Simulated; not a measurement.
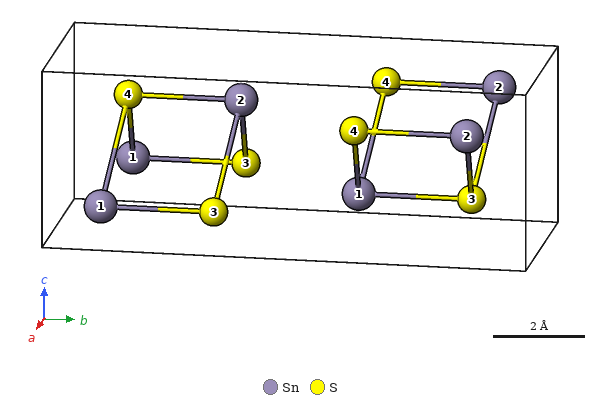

Figure 1. The structure (ball-and-stick view of the cell 2 times as large as that of the calculation, set on its symmetry axes, seen slightly off an axis; atoms are numbered from 1 in the order of the input).

**Band-structure calculation of SnS (part 1 of 2)**

System: SnS (Cmcm, 4 atoms in the cell).
Method: DFT, HSE06, plane waves, PAW, no spin polarisation (unnamed code).

The structure derives from an entry of the Crystallography Open Database. The geometry comes from this level: r2scan-rvv10 (a point of a series of strains). It belongs to a series of runs on one base structure; here: uniaxial_y strain -5.8%. Figures and captions count atoms from 1; the log counts them from 0 in places.

Output
```
Warning: output.stress: scf.convergence.dr2_threshold = 1e-7 eV (the SCF's general default) is looser than the 4e-10 eV advised for a printed stress (1e-10 eV for each atom of the cell: 4). What an SCF threshold leaves in a stress goes as its square root, and in the free energy as the threshold itself, and one threshold admits the most on a small cell: of the crystals measured, under no hybrid functional and no lock of the moments, on runs that ended without the residual-converged pass, on stresses that held no estimate of that error, the worst erred by over 100 MPa in a component at 1e-7 eV an atom and by under 5 at 1e-10. Set scf.convergence.dr2_threshold to 4e-10 eV or tighter. The threshold is an SCF's pass mark: one that does not reach it within its budget of iterations ends unconverged, or closes short of it on a stop that the run arms, and scf.convergence.dr2_threshold's page says what that costs each kind of run
Warning: output.stress: scf.exx.energy_threshold = 1e-6 eV is looser than the 4e-8 eV advised for a stress under a hybrid functional (1e-8 eV for each atom of the cell: 4). Every SCF of the exchange loop can meet its threshold on dr2 while the loop round them stops early: no threshold on dr2 bounds what that leaves in the stress. Set scf.exx.energy_threshold to 4e-8 eV or tighter. The threshold is the loop's pass mark: a loop that does not reach it within its budget of cycles ends unconverged, and scf.exx.energy_threshold's page has the law
scf.n_extra_bands = 5 over 20 filled bands (N_el = 40.0): the run solves 25 bands
Engine: dft, x86_64-unknown-linux-gnu
Pseudopotentials: kind: paw
Pseudopotential: Sn, paw, valence charge 14, recommended cutoff 420 eV (normal), Sn.paw
Pseudopotential: S, paw, valence charge 6, recommended cutoff 420 eV (normal), S.paw
Functional definition: HSE06
  parameter a = 0.25
  parameter omega = 0.11/bohr
  exchange = pbe_x - a*pbe_x_sr(omega) + a*exact_x_sr(omega)
  correlation = pbe_c
davidson cushion auto → on  (no smearing: the cushion is to keep the highest requested band from converging to the state above it; pin scf.eigensolver.cushion to override)
Crystal: 4 atoms, lattice volume = 90.064 Å³
Basis set: ecut = 420 eV, 1789 PW (Γ), exchange–correlation on 80×80×60 points (8 copies of the dense FFT grid, shifted against one another)
Bands: 25, of which v1, the nominal top of the filled ones, is band 20 counted from 1 (19 counted from 0)
Symmetry: 8 space group operations
Space group: Cmcm (ITA 63), of the structure as read, at distance tolerance 4.5e-5 Å
k-points: 21 of 64
Non-local potential: Sn, projectors of the file, l = 0: 2, l = 1: 2, l = 2: 2, l = 3: 2
Non-local potential: S, projectors of the file, l = 0: 2, l = 1: 2, l = 2: 2
PAW form: soft (Blöchl's): semilocal exchange-correlation on the pseudo side does not see the compensation charge
PAW frozen core: Sn, regenerated for the run's functional, and the local potential with it (the file was generated under x = pbe(κ = 0.804, μ = 0.2195149727645171), c = pbe(β = 0.06672455060314922))
PAW frozen core: S, regenerated for the run's functional, and the local potential with it (the file was generated under x = pbe(κ = 0.804, μ = 0.2195149727645171), c = pbe(β = 0.06672455060314922))
PAW one-centre angular grid: Sn, 590 points (default); XC on 64 Gauss nodes
PAW one-centre angular grid: S, 110 points (default); XC on 64 Gauss nodes
Initial density: superposition of atomic densities (neutral atoms: chi_scale 0, normalization atom), corrected by the library's trained network
Initial wavefunctions: pseudopotential atomic-orbital guess
Functional: x = pbe(κ = 0.804, μ = 0.2195149727645171), c = pbe(β = 0.06672455060314922), warm-up for x = pbe(κ = 0.804, μ = 0.2195149727645171) + 0.25 (exact − pbe) at short range (hse, ω = 0.20786987370883472 Å⁻¹), c = pbe(β = 0.06672455060314922); HSE06 as pw.x's `hse` composes it (authors' and Libxc's form: `xc: wpbeh`)
SCF iter   1: F=—  HF=-13854.183365 eV  |F-HF|=—  |Δ(HF+E_count)|=         —  Δρ=1.88e-3  dr2=2.30e-3  ethr=1.77e-3  ⟨swp⟩=7.7  Hψ=2389  notcnv=0
preconditioner: auto → none  [insulator: Δε(μ)=0.675 eV  Ē_g=16.776 eV  n_scr=26 (ndim 8)  ℏωp=24.7 eV  f_vac=0.000]
SCF iter   2: F=—  HF=-13854.184652 eV  |F-HF|=—  |Δ(HF+E_count)|=   1.29e-3  Δρ=8.47e-4  dr2=5.06e-4  ethr=5.76e-6  ⟨swp⟩=6.0  Hψ=1948  notcnv=0  defer=6
SCF iter   3: F=—  HF=-13854.184856 eV  |F-HF|=—  |Δ(HF+E_count)|=   2.05e-4  Δρ=4.19e-4  dr2=1.97e-4  ethr=1.26e-6  ⟨swp⟩=4.0  Hψ=1567  notcnv=0
iter 4 solved again at ethr=1.35e-8 eV; its pass at ethr=4.92e-7 eV (dr2=5.39e-6 eV) is discarded
SCF iter   4: F=-13854.184900 eV  HF=-13854.184895 eV  |F-HF|=4.99e-6  |Δ(HF+E_count)|=   3.82e-5  Δρ=1.01e-4  dr2=6.33e-6  ethr=1.35e-8  ⟨swp⟩=4.3  Hψ=3065  notcnv=0
SCF 1 stopped early in 4 iterations: F = -13854.184900 eV  dr2 = 6.33e-6
  greatest PAW one-centre occupation: 0.992 electrons in one spin orbital (limit 2), on the Sn atom at site 1 (counted from 0), in its partial waves of l = 2
Initial density: handed on by an earlier stage of this run
Initial wavefunctions: those handed on with the density
Functional: x = pbe(κ = 0.804, μ = 0.2195149727645171) + 0.25 (exact − pbe) at short range (hse, ω = 0.20786987370883472 Å⁻¹), c = pbe(β = 0.06672455060314922); HSE06 as pw.x's `hse` composes it (authors' and Libxc's form: `xc: wpbeh`)
Exchange kernel: α = 0.2500, screened, ω = 0.2079 Å⁻¹, Wigner–Seitz truncation, v(0) = 1039.5876 eV·Å³, q-mesh 4×4×4, nearest image of the exchange supercell L = 16.24 Å, pair-density grid 24×24×18, without the augmentation charges, whose exchange is taken in its separable form by FFT convolution over the k-point mesh (sized by the pseudopotential files, 27×40×30 at the most), smooth part of the exact exchange by density-matrix convolution
Frozen-core exchange: fock
SCF iter   1: F=—  HF=-13863.336891 eV  |F-HF|=—  |Δ(HF+E_count)|=         —  Δρ=5.29e-3  dr2=1.95e-2  ethr=1.58e-7  ⟨swp⟩=9.6  Hψ=3361  notcnv=0
preconditioner: auto → none  [insulator: Δε(μ)=1.019 eV  Ē_g=18.836 eV  n_scr=26 (ndim 8)  ℏωp=24.7 eV  f_vac=0.000]
SCF iter   2: F=—  HF=-13863.330257 eV  |F-HF|=—  |Δ(HF+E_count)|=   6.63e-3  Δρ=2.04e-3  dr2=3.79e-3  ethr=1.58e-7  ⟨swp⟩=5.5  Hψ=2430  notcnv=0  defer=2
SCF iter   3: F=—  HF=-13863.340452 eV  |F-HF|=—  |Δ(HF+E_count)|=   1.02e-2  Δρ=1.16e-3  dr2=1.61e-3  ethr=1.58e-7  ⟨swp⟩=5.3  Hψ=2371  notcnv=0
SCF iter   4: F=—  HF=-13863.339956 eV  |F-HF|=—  |Δ(HF+E_count)|=   4.97e-4  Δρ=1.50e-4  dr2=6.86e-5  ethr=1.58e-7  ⟨swp⟩=4.9  Hψ=2190  notcnv=0
SCF iter   5: F=—  HF=-13863.340149 eV  |F-HF|=—  |Δ(HF+E_count)|=   1.94e-4  Δρ=1.57e-4  dr2=3.18e-5  ethr=9.23e-8  ⟨swp⟩=4.6  Hψ=1791  notcnv=0
SCF iter   6: F=-13863.340141 eV  HF=-13863.340141 eV  |F-HF|=5.04e-7  |Δ(HF+E_count)|=   8.12e-6  Δρ=3.25e-5  dr2=2.60e-6  ethr=7.25e-8  ⟨swp⟩=3.0  Hψ=1279  notcnv=0
SCF 2 stopped early in 6 iterations: F = -13863.340141 eV  dr2 = 2.60e-6
  Residual-converged pass: ⟨swp⟩=4.2  Hψ=1691  notcnv=0  max |occ|·‖R‖ = 6.6e-6 eV (tolerance 6.7e-6 eV)  dr2=2.47e-6  dr2_onsite=1.01e-7  max |Δocc| = 0.0e0
  greatest PAW one-centre occupation: 0.993 electrons in one spin orbital (limit 2), on the Sn atom at site 1 (counted from 0), in its partial waves of l = 2
hybrid outer 1: dexx = +1.198e-2 eV, tail = 9.75e-5 eV
Exchange kernel: α = 0.2500, screened, ω = 0.2079 Å⁻¹, Wigner–Seitz truncation, v(0) = 1039.5876 eV·Å³, q-mesh 4×4×4, nearest image of the exchange supercell L = 16.24 Å, pair-density grid 24×24×18, without the augmentation charges, whose exchange is taken in its separable form by FFT convolution over the k-point mesh (sized by the pseudopotential files, 27×40×30 at the most), smooth part of the exact exchange by density-matrix convolution
Frozen-core exchange: fock
SCF iter   1: F=—  HF=-13863.339668 eV  |F-HF|=—  |Δ(HF+E_count)|=         —  Δρ=3.36e-5  dr2=2.30e-6  ethr=1.22e-6  ⟨swp⟩=3.7  Hψ=1226  notcnv=0
preconditioner: auto → none  [insulator: Δε(μ)=1.038 eV  Ē_g=18.838 eV  n_scr=26 (ndim 8)  ℏωp=24.7 eV  f_vac=0.000]
SCF iter   2: F=—  HF=-13863.339670 eV  |F-HF|=—  |Δ(HF+E_count)|=   2.72e-6  Δρ=1.98e-5  dr2=2.23e-7  ethr=5.09e-9  ⟨swp⟩=5.0  Hψ=2048  notcnv=0
SCF iter   3: F=—  HF=-13863.339670 eV  |F-HF|=—  |Δ(HF+E_count)|=   9.26e-8  Δρ=9.54e-6  dr2=4.77e-8  ethr=5.21e-10  ⟨swp⟩=4.1  Hψ=1343  notcnv=0  defer=27
SCF iter   4: F=—  HF=-13863.339670 eV  |F-HF|=—  |Δ(HF+E_count)|=   2.42e-9  Δρ=4.43e-6  dr2=1.08e-8  ethr=1.11e-10  ⟨swp⟩=3.5  Hψ=1474  notcnv=0  defer=1
SCF iter   5: F=—  HF=-13863.339670 eV  |F-HF|=—  |Δ(HF+E_count)|=  9.11e-10  Δρ=1.72e-6  dr2=3.51e-9  ethr=1.85e-11  ⟨swp⟩=3.8  Hψ=1451  notcnv=0
SCF iter   6: F=-13863.339670 eV  HF=-13863.339670 eV  |F-HF|=5.09e-10  |Δ(HF+E_count)|=   2.23e-9  Δρ=6.26e-7  dr2=6.35e-10  ethr=7.53e-12  ⟨swp⟩=5.1  Hψ=1544  notcnv=0  defer=7
SCF 3 converged in 6 iterations: F = -13863.339670 eV  dr2 = 6.35e-10
  Residual-converged pass: ⟨swp⟩=3.1  Hψ=1351  notcnv=0  max |occ|·‖R‖ = 6.0e-7 eV (tolerance 6.3e-7 eV)  dr2=6.44e-10  dr2_onsite=2.10e-11  max |Δocc| = 0.0e0
hybrid outer 2: dexx = +1.286e-6 eV, tail = 3.00e-8 eV, Δε = 3.79e-3 eV (about 1.17e-4 eV left of the loop's levels), ΔF = 2.10e-2 eV/Å (tail 3.47e-3)
Exchange kernel: α = 0.2500, screened, ω = 0.2079 Å⁻¹, Wigner–Seitz truncation, v(0) = 1039.5876 eV·Å³, q-mesh 4×4×4, nearest image of the exchange supercell L = 16.24 Å, pair-density grid 24×24×18, without the augmentation charges, whose exchange is taken in its separable form by FFT convolution over the k-point mesh (sized by the pseudopotential files, 27×40×30 at the most), smooth part of the exact exchange by density-matrix convolution
Frozen-core exchange: fock
SCF iter   1: F=—  HF=-13863.339670 eV  |F-HF|=—  |Δ(HF+E_count)|=         —  Δρ=1.70e-6  dr2=4.19e-9  ethr=3.75e-10  ⟨swp⟩=4.7  Hψ=1422  notcnv=0
SCF iter   2: F=-13863.339670 eV  HF=-13863.339670 eV  |F-HF|=3.27e-11  |Δ(HF+E_count)|=   1.16e-9  Δρ=3.70e-7  dr2=3.24e-10  ethr=9.27e-12  ⟨swp⟩=3.3  Hψ=1514  notcnv=0
SCF 4 converged in 2 iterations: F = -13863.339670 eV  dr2 = 3.24e-10
  Residual-converged pass: ⟨swp⟩=3.2  Hψ=1386  notcnv=0  max |occ|·‖R‖ = 5.0e-7 eV (tolerance 5.0e-7 eV)  dr2=3.11e-10  dr2_onsite=1.14e-11  max |Δocc| = 0.0e0
```

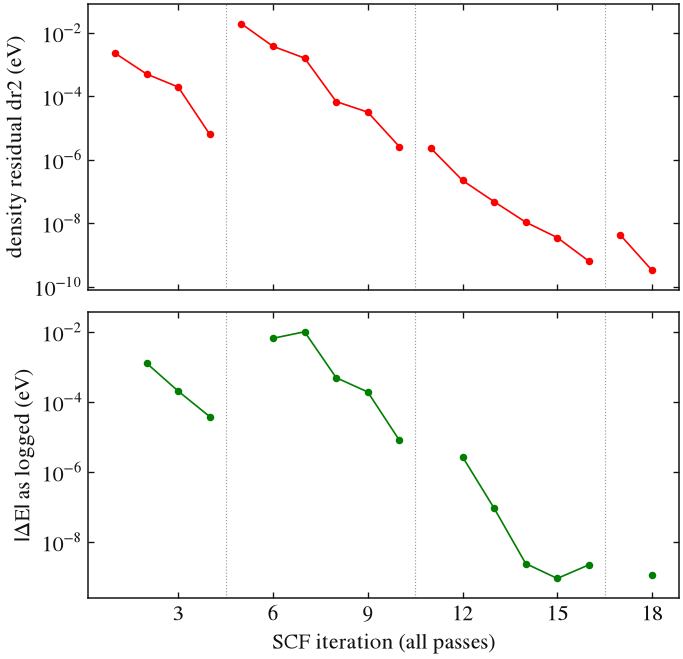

Figure 2. Convergence of the self-consistent field: density residual dr2 and size of the energy change against the SCF iteration. The run starts with a semilocal functional; after that each stretch between dotted lines is one SCF of the hybrid functional between two exact rebuilds of the exchange operator by the outer loop. Early passes are stopped at a loose threshold. The passes take 4, 6, 6 and 2 iterations.

```
hybrid outer 3: dexx = +9.399e-10 eV, tail = 7.06e-10 eV, Δε = 3.19e-5 eV (about 5.46e-6 eV left of the loop's levels), ΔF = 3.71e-5 eV/Å (tail 4.60e-4)
the search or the solves at the SCF's close seem to have found levels that the self-consistency loop had missed (the run counts 2). By its estimate they hold under 1e-12 electrons; where the run keeps them, the occupations were computed again with them
NSCF: frozen V_eff on 11 k-points
hybrid SCF converged: 3 outer / 14 inner (+4 warm-up), last move |dexx| = 9.40e-10 eV, tail = 7.06e-10 eV
Stability not checked: this state was not tested for a lower state beside it, because the functional holds exact exchange (a hybrid, or Hartree-Fock), whose exchange loop this test does not read (fock_operator; see scf.lower_state_search)
Free energy (F): -13863.339670 eV
Frozen-core exchange: fock
Harris-Foulkes:  -13863.339670 eV  (|F-HF|=3.27e-11)
Internal energy: -13863.339670 eV  (E = F + TS)
E sigma→0 (E₀):  -13863.339670 eV
Fermi energy:    9.105514 eV
--- Per-component energies (eV) ---
  E_band       = -233.794289
  E_kinetic    = 584.249377
  E_local      = -2005.942792  (includes V_loc(G=0)·N_el)
  E_nonlocal   = -10.289437
  E_hartree    = 1174.172749
  E_xc         = -758.916235
  E_vxc        = -296.338399  (∫ρ·V_xc dr)
  E_exx        = -95.051208  (= α·E_x^exact, valence–valence)
  E_paw        = -9585.584180  (= ΣΔE_a)
  E_vpaw       = -663.716138  (= ΣTr[D̂ρ^β])
  E_aug_tail   = 0.000002  (compensation charges beyond the density's cutoff)
  E_ewald      = -3166.308998
  E_core_change = 0.331049  (= ΣΔE_core)
  E_smearing   = -0.000000  (= −TS)
  E_closure    = 0.000001  (closes the sum)
  Σ components = -13863.339670   (vs F -13863.339670, Δ=-1.82e-12)
--- Forces (eV/Å), atoms counted from 1 ---
  atom   1  Sn     0.00000000     0.11440895     0.00000000
  atom   2  Sn     0.00000000    -0.11440895     0.00000000
  atom   3  S      0.00000000    -0.00226730     0.00000000
  atom   4  S      0.00000000     0.00226730     0.00000000
  max |Σ_I F_I| component: 0.00e0 eV/Å
--- Stress (GPa, compression-positive) ---
        1.530037       0.000000       0.000000
        0.000000       5.130474       0.000000
        0.000000       0.000000       1.739998
  P = ⅓ Tr σ = 2.8002 GPa (28.002 kbar)
--- Band table (eV; the first three rows and the last of 21) ---
  k-point 0: bands = ["-14.5381", "-14.5268", "-14.5115", "-14.5049", "-14.5041", "-14.4941", "-14.4537", "-14.4393", "-14.4309", "-14.3788", "-6.7708", "-4.5084", "2.4718", "2.6096", "3.7786", "4.4791", "5.0149", "5.9042", "6.6603", "8.1038", "13.0757", "13.8674", "13.8997", "14.5182", "15.4312"]
  k-point 1: bands = ["-14.5220", "-14.5210", "-14.5170", "-14.5164", "-14.5135", "-14.4697", "-14.4571", "-14.4341", "-14.4282", "-14.3959", "-6.3653", "-4.6382", "1.2979", "2.3969", "3.1490", "5.3393", "5.5099", "6.2863", "7.5127", "8.0031", "12.0821", "12.2125", "12.6268", "13.4061", "14.7570"]
  k-point 2: bands = ["-14.5283", "-14.5283", "-14.5181", "-14.5181", "-14.4768", "-14.4768", "-14.4327", "-14.4327", "-14.4280", "-14.4280", "-5.3815", "-5.3815", "1.0438", "1.0438", "4.4244", "4.4244", "6.4553", "6.4553", "8.6517", "8.6517", "10.4784", "10.4784", "11.3183", "11.3183", "15.5343"]
  k-point 20: bands = ["-14.5225", "-14.5225", "-14.5198", "-14.5198", "-14.4859", "-14.4859", "-14.4336", "-14.4336", "-14.4192", "-14.4192", "-5.2803", "-5.2803", "0.0456", "0.0456", "6.2809", "6.2809", "6.7174", "6.7174", "7.8855", "7.8855", "11.7507", "11.7507", "12.1282", "12.1282", "12.8850"]
```

Run time: the HSE06 single point behind this (4 atoms in its input) needed 42 s of wall time on 4 threads of Intel Xeon 6975P-C (Granite Rapids), with a peak memory of 1.6 GiB. Launch command: `dft run input.yaml --threads 4 --pin off --max-ram 4608MiB --backend cpu --events-out ev --progress --plain --runs-dir out`. The host was shared with other jobs. The unnamed code was a development build.
